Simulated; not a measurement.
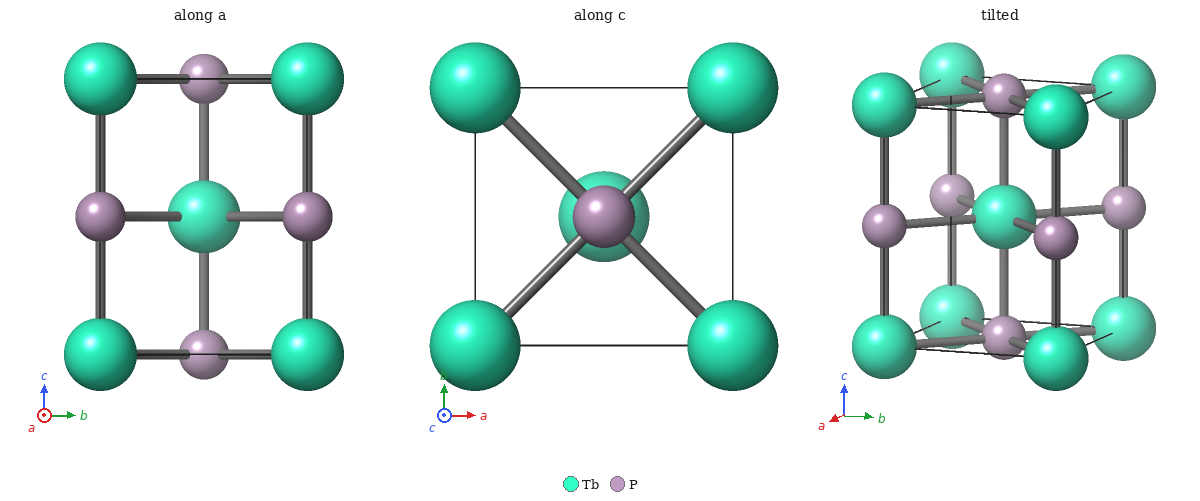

Shown here is a ball-and-stick view of the crystal, taken along the a axis, along the c axis and slightly off an axis. The lines enclose the conventional unit cell; boundary atoms appear with their images. Cell: a = 4.105 Å, b = 4.105 Å, c = 5.460 Å, α = 90.00°, β = 90.00°, γ = 90.00°.

- The material is TbP.
- Space group: I4/mmm (No. 139). Lattice: body-centred tetragonal.
- Cell content 2 Tb, 2 P; Z = 2.
- Each Tb has six P in a distorted octahedral arrangement at about 2.7 to 2.9 Å. P is linked to six Tb in a distorted octahedral arrangement at about 2.7 to 2.9 Å.
- The bonds build a three-dimensional framework.

Provenance: a structure as deposited in the Crystallography Open Database. The cell was then strained or its atoms displaced on purpose. It was run through an electronic-structure code as a DFT input.

Time and hardware: the run behind this (2 atoms in its input) took 1.8 min (wall time) on one thread (processor not recorded). The program was a development build.
